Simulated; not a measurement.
C: single-point calculation (part 3 of 3)

The same run, continued: C (P6₃mc, 12 atoms in the cell); DFT r2SCAN, scalar-relativistic, plane waves, PAW, spin-polarised; cutoff 500 eV, 12×12×1 k-mesh, Gaussian smearing of 0.1 eV, collinear spins. The structure derives from a Materials Project entry.

Geometry of the input (Å; fractional positions):
```
2.4562  0.0000  0.0000
-1.2281  2.1272  0.0000
0.0000  0.0000  29.4919
C  0.6667  0.3333  0.9984
C  0.6667  0.3333  0.4984
C  0.6667  0.3333  0.7328
C  0.6667  0.3333  0.2328
C  0.0000  0.0000  0.6158
C  0.3333  0.6667  0.2328
C  0.0000  0.0000  0.1158
C  0.6667  0.3333  0.6158
C  0.3333  0.6667  0.7328
C  0.3333  0.6667  0.1158
C  0.3333  0.6667  0.4984
C  0.3333  0.6667  0.9984
```

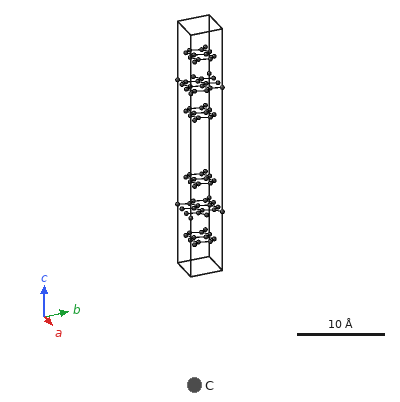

**Figure 1.** The input geometry (ball-and-stick view of the 3 × 2 repeat of the cell, with the vacuum cut short, seen slightly off an axis). An atom can appear more than once, as a periodic image.

### Output, continued
```
SCF iter  38: F=-3019.925515 eV  HF=-3019.925515 eV  |F-HF|=4.06e-10  |Δ(HF+E_count)|=   1.56e-8  Δρ=1.39e-7 (↑1.39e-7 ↓1.27e-7)  dr2=1.83e-11  dr2_τ=2.23e-12  dr2_m=2.07e-11  M=-0.001 μB ∫|m|=0.003 μB  ethr=1.00e-12  ⟨swp⟩=2.3  Hψ=6869  notcnv=0
the search or the solves at the SCF's close seem to have found levels that the self-consistency loop had missed (the run counts 2). By its estimate they hold under 1e-12 electrons; where the run keeps them, the occupations were computed again with them
SCF 1 converged in 38 iterations: F = -3019.925515 eV  dr2 = 1.83e-11
  greatest PAW one-centre occupation: 0.687 electrons in one spin orbital (limit 2), on the C atom at site 9 (counted from 0), in its partial waves of l = 0
this state was not tested for a lower state beside it, because the mixer in use, unlike msr1, does not test its closes by its own steps (another_mixer; see scf.mixing.algorithm and scf.lower_state_search)
SCF converged after 38 iterations
Magnetization: -0.0008 μB (23.9996 up, 24.0004 down)
Absolute magnetization: 0.0033 μB (∫|ρ↑−ρ↓|, with the PAW one-centre terms)
Spin contamination: 0.0000 ħ² per cell (⟨S²⟩ above its minimum at these occupations)
Per-site moments (μB) at R_I (Å): [(-6.43406695505446e-5, 0.5849730875516901), (4.579560323826245e-5, 0.5849730875516901), (2.6499470819916628e-5, 0.5849730882667002), (-3.719983474098331e-5, 0.5849730882667002), (-0.00035862944627386775, 0.5849730880663259), (2.6499470819915266e-5, 0.5849730882667002), (-0.0003586294462738737, 0.5849730880663258), (0.000235171853822746, 0.5849730880663259), (-3.719983474098757e-5, 0.5849730882667002), (0.00023517185382276122, 0.5849730880663258), (-6.434066955055077e-5, 0.5849730875516901), (4.579560323825556e-5, 0.5849730875516901)]
Free energy (F): -3019.925515 eV
Harris-Foulkes:  -3019.925515 eV  (|F-HF|=4.06e-10)
Internal energy: -3019.919267 eV  (E = F + TS)
E sigma→0 (E₀):  -3019.922391 eV
Entropy (-TS):   -0.006248 eV (-0.521 meV/atom)
Fermi energy:    3.446735 eV
--- Per-component energies (eV) ---
  E_band       = -303.437061
  E_kinetic    = 1090.388001
  E_local      = -7223.718227  (includes V_loc(G=0)·N_el)
  E_nonlocal   = 323.366749
  E_hartree    = 3164.156944
  E_xc         = -566.459124
  E_vxc        = -784.854500  (∫ρ·V_xc dr)
  E_paw        = -1210.541056  (= ΣΔE_a)
  E_vpaw       = -81.038114  (= ΣTr[D̂ρ^β])
  E_aug_tail   = 0.000063  (compensation charges beyond the density's cutoff)
  E_vtau       = 44.104802  (kinetic-family band-sum trace: ∫τ·v_τ [+ j·A + Jᵃ·Aᵃ] dr)
  E_ewald      = 1403.184669
  E_core_change = -0.297285  (= ΣΔE_core)
  E_smearing   = -0.006248  (= −TS)
  E_closure    = 0.000000  (closes the sum)
  Σ components = -3019.925515   (vs F -3019.925515, Δ=0.00e0)
--- Forces (eV/Å), atoms counted from 1 ---
  atom   1  C     -0.00000000    -0.00000000    -0.01002382
  atom   2  C     -0.00000000    -0.00000000    -0.00048285
  atom   3  C     -0.00000000     0.00000000     0.00318603
  atom   4  C     -0.00000000    -0.00000000     0.01110858
  atom   5  C     -0.00000000     0.00000000    -0.00122281
  atom   6  C      0.00000000    -0.00000000     0.00318603
  atom   7  C      0.00000000     0.00000000    -0.00122281
  atom   8  C      0.00000000     0.00000000    -0.00257896
  atom   9  C      0.00000000     0.00000000     0.01110858
  atom  10  C     -0.00000000    -0.00000000    -0.00257896
  atom  11  C      0.00000000     0.00000000    -0.01002382
  atom  12  C      0.00000000     0.00000000    -0.00048285
  max |Σ_I F_I| component: 2.77e-5 eV/Å
--- Stress (GPa, compression-positive) ---
       -0.115888       0.000000      -0.000000
        0.000000      -0.115888       0.000000
       -0.000000       0.000000       0.178204
  P = ⅓ Tr σ = -0.0179 GPa (-0.179 kbar)
--- Band table (eV; the first three rows and the last of 38) ---
  k-point 0 ↑: bands = ["-17.4814", "-17.4814", "-17.4072", "-17.4072", "-17.3151", "-17.3151", "-5.2632", "-5.2631", "-4.6941", "-4.6936", "-4.0467", "-4.0464", "0.2019", "0.2019", "0.2019", "0.2019", "0.2035", "0.2035", "0.2035", "0.2035", "0.2207", "0.2207", "0.2207", "0.2207", "6.9547", "7.1362", "7.7074", "8.3944", "8.8526", "9.9421", "10.8761", "12.1206", "12.1952", "12.1952", "12.1952", "12.1952", "12.2045", "12.2045", "12.2045", "12.2045", "12.2280", "12.2280"]
  k-point 1 ↑: bands = ["-17.3063", "-17.3063", "-17.2329", "-17.2328", "-17.1416", "-17.1416", "-5.0517", "-5.0515", "-4.4857", "-4.4852", "-3.8425", "-3.8421", "-0.5032", "-0.5032", "-0.4990", "-0.4990", "-0.4791", "-0.4791", "-0.1617", "-0.1617", "-0.1585", "-0.1585", "-0.1396", "-0.1396", "7.1798", "7.3626", "7.9239", "8.6136", "9.0613", "10.1492", "11.0701", "12.2024", "12.2539", "12.2641", "12.2982", "12.3184", "12.3190", "12.3963", "12.9372", "12.9372", "12.9463", "12.9463"]
  k-point 2 ↑: bands = ["-16.7829", "-16.7829", "-16.7118", "-16.7118", "-16.6231", "-16.6230", "-4.4218", "-4.4216", "-3.8659", "-3.8655", "-3.2361", "-3.2358", "-2.2717", "-2.2717", "-2.2602", "-2.2602", "-2.2331", "-2.2331", "-1.0106", "-1.0106", "-1.0050", "-1.0050", "-0.9836", "-0.9836", "7.8550", "8.0412", "8.5741", "9.2698", "9.6856", "10.7624", "11.6206", "12.1701", "12.1878", "12.2014", "12.3004", "12.3037", "12.3095", "12.8873", "13.5045", "13.5176", "13.6090", "13.6408"]
  k-point 18 ↓: bands = ["-10.1236", "-10.1236", "-10.0784", "-10.0784", "-10.0772", "-10.0772", "-10.0763", "-10.0763", "-10.0615", "-10.0615", "-10.0177", "-10.0177", "-7.7288", "-7.7288", "-7.7273", "-7.7273", "-7.7132", "-7.7132", "3.0474", "3.0474", "3.4390", "3.4390", "3.4410", "3.4410", "3.4510", "3.4510", "3.4534", "3.4534", "3.8905", "3.8905", "14.2443", "14.2683", "14.3821", "14.3821", "14.7062", "14.7533", "16.5257", "16.5257", "16.7277", "16.7277", "16.9154", "17.1176"]
--- Löwdin populations: 12 sites ---
  site symbol       q [e]    m [muB]
     0      C      3.9615    -0.0002
     1      C      3.9583     0.0001
     2      C      3.9584     0.0001
     3      C      3.9616    -0.0001
     4      C      3.9679    -0.0010
     5      C      3.9584     0.0001
     6      C      3.9679    -0.0010
     7      C      3.9613     0.0006
     8      C      3.9616    -0.0001
     9      C      3.9613     0.0006
    10      C      3.9615    -0.0002
    11      C      3.9583     0.0001
  spilling = 0.009621 (of n_electrons = 48.000000)
```

### File populations.tsv
```
# site	symbol	l	j	q_up	q_dn
# orbitals = lowdin
# n_electrons = 48.000000
# spilling = 0.009621
0	C	0_2S	-	0.455980	0.455991
0	C	1_2P	-	1.524679	1.524839
1	C	0_2S	-	0.456209	0.456199
1	C	1_2P	-	1.523025	1.522913
2	C	0_2S	-	0.456216	0.456210
2	C	1_2P	-	1.523000	1.522936
3	C	0_2S	-	0.455980	0.455987
3	C	1_2P	-	1.524791	1.524884
4	C	0_2S	-	0.455806	0.455872
4	C	1_2P	-	1.527683	1.528572
5	C	0_2S	-	0.456216	0.456210
5	C	1_2P	-	1.523000	1.522936
6	C	0_2S	-	0.455806	0.455872
6	C	1_2P	-	1.527683	1.528572
7	C	0_2S	-	0.456325	0.456273
7	C	1_2P	-	1.524649	1.524071
8	C	0_2S	-	0.455980	0.455987
8	C	1_2P	-	1.524791	1.524884
9	C	0_2S	-	0.456325	0.456273
9	C	1_2P	-	1.524649	1.524071
10	C	0_2S	-	0.455980	0.455991
10	C	1_2P	-	1.524679	1.524839
11	C	0_2S	-	0.456209	0.456199
11	C	1_2P	-	1.523025	1.522913
```

### Summary

```tsv
quantity	value
outcome	converged
space group (tolerance 0.01 Å)	P6₃mc (186)
electrons treated	48
free energy	−3019.9255 eV
Fermi energy	3.447 eV
gap on the k-point mesh	0.007 eV
net moment of the cell	0.00 μB
integrated absolute moment	0.00 μB
pressure	−0.02 GPa
largest force (length of the vector)	0.011 eV/Å
hardware	2 threads of Intel Xeon (Sapphire Rapids), 32 GiB of memory available, shared host
wall time	96 s (CPU time 3.1 min)
peak memory	0.8 GiB
```

### Remarks

The electronic state found may not be the lowest one. The program warns: no lower state was ruled out.
